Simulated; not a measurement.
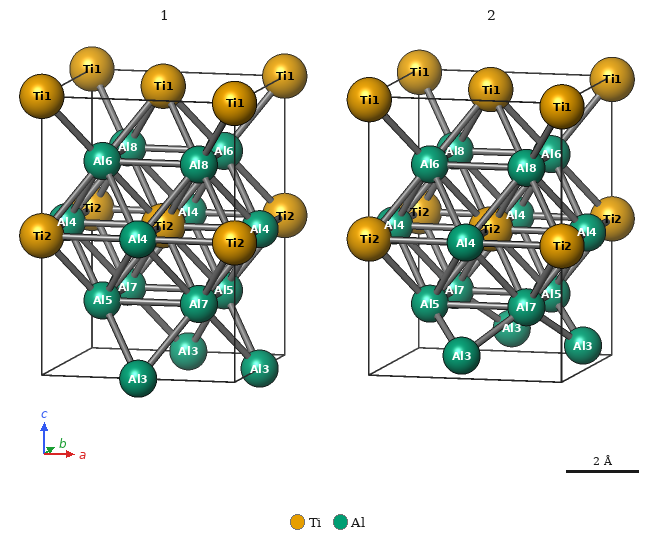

Two geometries of a crystal of TiAl3 (set up in P1), drawn at one scale. One is the start of a relaxation, the other its converged end. A ball-and-stick model of the larger cell on standard axes (2 times the calculation's cell), seen slightly off an axis.

The calculation used DFT r2SCAN, scalar-relativistic, plane waves, PAW. Settings: plane-wave cutoff 500 eV; k-point mesh 8 × 8 × 4; occupations gaussian; smearing width 0.15 eV; no spin polarisation; cell and atoms relaxed; force threshold 0.01 eV/Å; at most 80 steps.

Question: Which one is relaxed?

Answer: Structure 1 is the relaxed one. The largest move is that of Al3, 0.66 Å along [1 0 −3]. By element the largest moves are Al 0.66 Å, Ti 0.09 Å. The cell doesn't change. Some distances before and after: Al3–Al6 3.427 → 2.798 Å, Al3–Al8 3.403 → 2.798 Å, Al3–Al5 2.242 → 2.796 Å, Al3–Al8 (another image) 3.323 → 2.798 Å. Within 0.06 Å the space group is Cm at the start and Pm-3m at the end; at a tighter tolerance it can be lower. The energy falls by 275 meV per atom in 4 accepted moves (5 points after the start). Largest force component: 6.1 eV/Å at the start, 0.0068 eV/Å at the end. The pressure goes from 6.53 to −0.01 GPa. At 1 point the geometry stayed and the basis and grid were re-selected for the new cell (energy shift of less than 0.05 meV per atom at most each time). The run took 5.2 min on 2 threads of Arm Neoverse V2 (shared host), peak memory 0.89 GiB.
